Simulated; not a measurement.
Input of the run:

```
crystal:
  lattice:
    - [5.3543273934, 0.0, 0.0]
    - [0.0, 5.3543273934, 0.0]
    - [0.0, 0.0, 3.9869265213]
  atoms:
    - { symbol: W, position: [0.5, 0.0, 0.935437927] }
    - { symbol: W, position: [0.0, 0.5, 0.064562073] }
    - { symbol: O, position: [0.25, 0.75, 0.0] }
    - { symbol: O, position: [0.75, 0.75, 0.0] }
    - { symbol: O, position: [0.75, 0.25, 0.0] }
    - { symbol: O, position: [0.25, 0.25, 0.0] }
    - { symbol: O, position: [0.5, 0.0, 0.4938510708] }
    - { symbol: O, position: [0.0, 0.5, 0.5061489292] }
basis:
  ecutwfc: 420
kpoints:
  mp_grid: { grid: [6, 6, 8] }
  band_path:
    path:
      - [[0.0, 0.0, 0.0], [0.0, 0.5, 0.0], [0.5, 0.5, 0.0], [0.0, 0.0, 0.0], [0.0, 0.0, 0.5], [0.0, 0.5, 0.5], [0.5, 0.5, 0.5], [0.0, 0.0, 0.5]]
      - [[0.0, 0.5, 0.0], [0.0, 0.5, 0.5]]
      - [[0.5, 0.5, 0.0], [0.5, 0.5, 0.5]]
    npoints: 14
hamiltonian:
  xc: pbe
  hubbard: { sites: [{ species: W, l: d, u_eff: 6.2 }] }
scf:
  occupations: { method: gaussian, width: 0.02 }
  n_extra_bands: 20
output:
  forces: true
  stress: true
  eigenvalues: true
  populations: true
  dos: { projected: true, de: 0.02, nscf_kmesh: { grid: [9, 9, 12] } }
  bader: true
  write_density: true
  write_potential: true
  elf: true
  volumetric_format: npy
```

Launched with:
```bash
dft run input.yaml --threads 2 --pin off --max-ram 5120MiB --backend cpu --events-out ev --progress --plain --runs-dir out
```

Predict the main features of the band structure and density of states. The path is Γ–X–M–Γ–Z–R–A–Z|X–R|M–A.

The bands leave a gap. The gap along this path is 1.15 eV, from the valence-band top at Z to the conduction-band bottom at Γ; the smallest direct gap, at Γ, is only slightly larger at 1.16 eV. The top valence level at Z is a single band, not degenerate (spin aside). The top valence band spans 1.5 eV and the lowest conduction band 2.8 eV. The direct gaps are 1.16 eV at Z, 1.16 eV at Γ and 4.01 eV at X.

Spin-orbit coupling is left out, which matters for W.

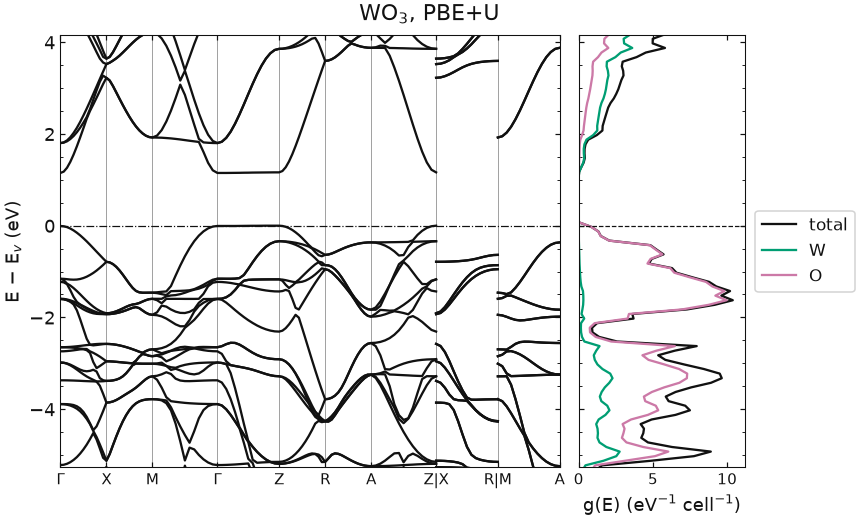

Band structure and density of states. Energies are counted from the top of the valence band. The partial curves are projected on Löwdin-orthogonalised atomic shells.

The PBE+U single point behind this (8 atoms in its input) took 64 s of wall time on 2 threads of Arm Neoverse V2, with a peak memory of 0.93 GiB. The host was shared with other jobs. The program was a development build.
